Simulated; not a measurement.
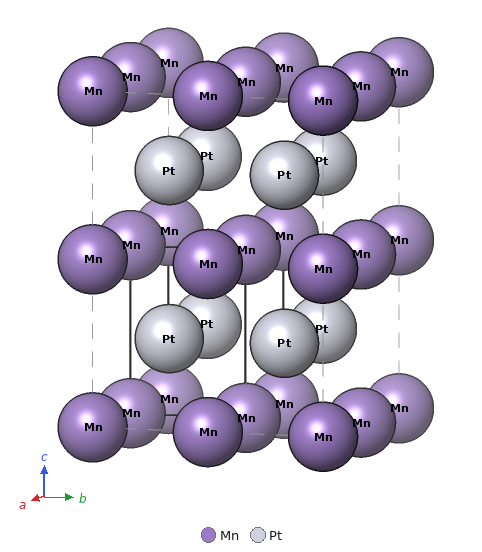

Drawn in the spheres-only manner and seen slightly off an axis. The structure is repeated 2×2×2 times; solid lines mark one conventional unit cell.

- The stoichiometry is MnPt.
- The atoms follow space group P4/mmm (No. 123); the Bravais lattice is primitive tetragonal.
- The prototype is CuAu (L1₀) type.
- Atoms per cell: 2 (1 Mn, 1 Pt).
- The Mn atoms are each bonded to eight Pt and four Mn in a cuboctahedral arrangement. The Pt atoms are each bonded to eight Mn and four Pt in a cuboctahedral arrangement.

The model was built from a structure as deposited in the Crystallography Open Database. Earlier steps of the study may have refined or changed the cell and positions. The program was used for an electronic-structure calculation on it.

Timing: the run behind this (2 atoms in its input, 2 SCF iterations) took 14 min of wall time on one thread of AMD EPYC (Zen 3), with a peak memory of 0.83 GiB. The host was shared with other jobs. The program was a development build.
